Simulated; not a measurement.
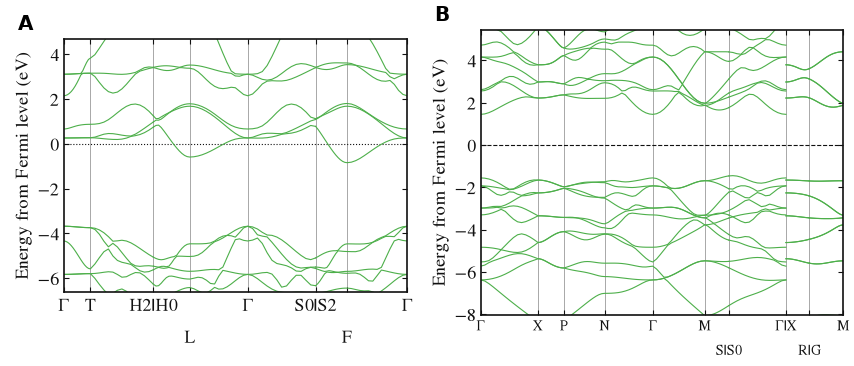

Two computed band structures (energies from the Fermi level, put mid-gap where there is a gap).

> Match each plot to its system.
1. SiS₂, space group I-42d, 6 atoms in the cell; PBEsol, the program
2. NaTiO₂, space group R-3m (No. 166), 4 atoms in the cell; PBEsol, the program

A is 2 (NaTiO₂: metal, path Γ–T–H2|H0–L–Γ–S0|S2–F–Γ); B is 1 (SiS₂: gap 2.9 eV, path Γ–X–P–N–Γ–M–S|S0–Γ|X–R|G–M).

Time and hardware: of two timed runs behind this, the shorter took 75 s of wall time and the longer 1.7 min, on 1 to 2 threads of Intel Xeon Platinum 8259CL (Skylake/Cascade Lake) or Intel Xeon Platinum 8488C (Sapphire Rapids). Shared hosts; development build.
